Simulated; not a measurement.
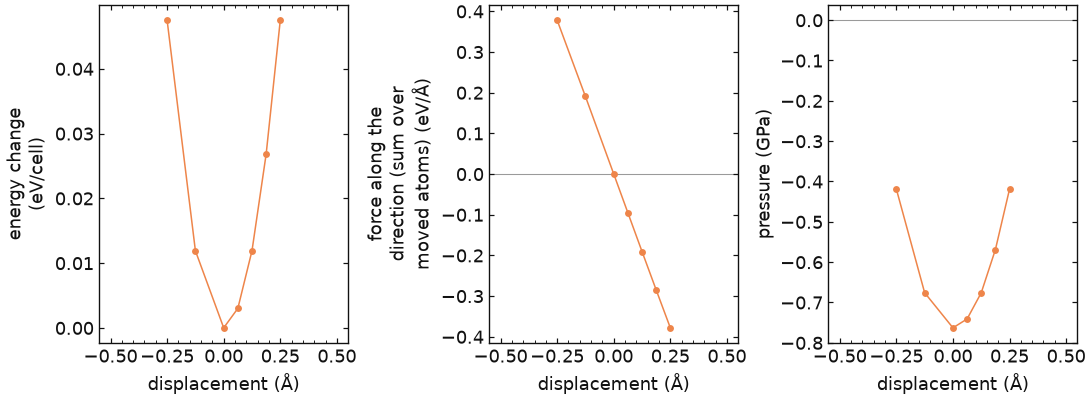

The picture above shows the energy change, force along the direction (sum over moved atoms) and pressure against displacement for LiPb, space group R-3m (No. 166).

Structure:
```
CELL_PARAMETERS angstrom
2.49350 1.43962 2.06267
-2.49350 1.43962 2.06267
0.00000 -2.87925 2.06267
ATOMIC_POSITIONS crystal
Li 0.50000 0.50000 0.50000
Pb 0.00000 0.00000 0.00000
```

Method: all atoms of one element of a crystal moved along a line, all else fixed, by plane-wave density functional theory with PAW datasets, free energies less that of the undisturbed cell, pressure positive in compression; scalar-relativistic. Level: PBEsol, no spin polarisation.

- wave cutoff: 420 eV
- k mesh: 12×12×12
- occupations: Gaussian
- smearing width: 0.15 eV
- k shift: (0, 0, 0) (mesh steps)
- start: as given
- moved element: Pb
- direction: (0.5774, 0.5774, 0.5774) (Cartesian unit vector)

The points at displacement −0.375, −0.125, 0.25 and 0.5 follow from computed ones by symmetry.

The points at displacement −0.5000 Å, −0.3750 Å, 0.3125 Å, 0.3750 Å, 0.4375 Å and 0.5000 Å are left out of the plot. What values does the calculation give there?

| displacement (Å) | energy change (eV/cell) | force along the direction (sum over moved atoms) (eV/Å) | pressure (GPa) |
| --- | --- | --- | --- |
| −0.5000 | 0.1870 | 0.73 | 0.587 |
| −0.3750 | 0.1062 | 0.56 | 0.005 |
| 0.3125 | 0.0740 | −0.47 | −0.227 |
| 0.3750 | 0.1062 | −0.56 | 0.005 |
| 0.4375 | 0.1439 | −0.65 | 0.277 |
| 0.5000 | 0.1870 | −0.73 | 0.587 |

Keep in mind: reference crystal is not relaxed.

Cost: 9 of the runs behind this (PBEsol single point; inputs of 2 atoms) took 6.1 s to 1.8 min of wall time each (median 75 s), on one thread of Arm Neoverse N1 or Arm Neoverse V1. Launch command: `dft run input.yaml --threads 1 --pin off --max-ram 2560MiB --backend cpu --events-out ev --progress --plain --runs-dir out`. The hosts were shared with other jobs. The program was a development build.
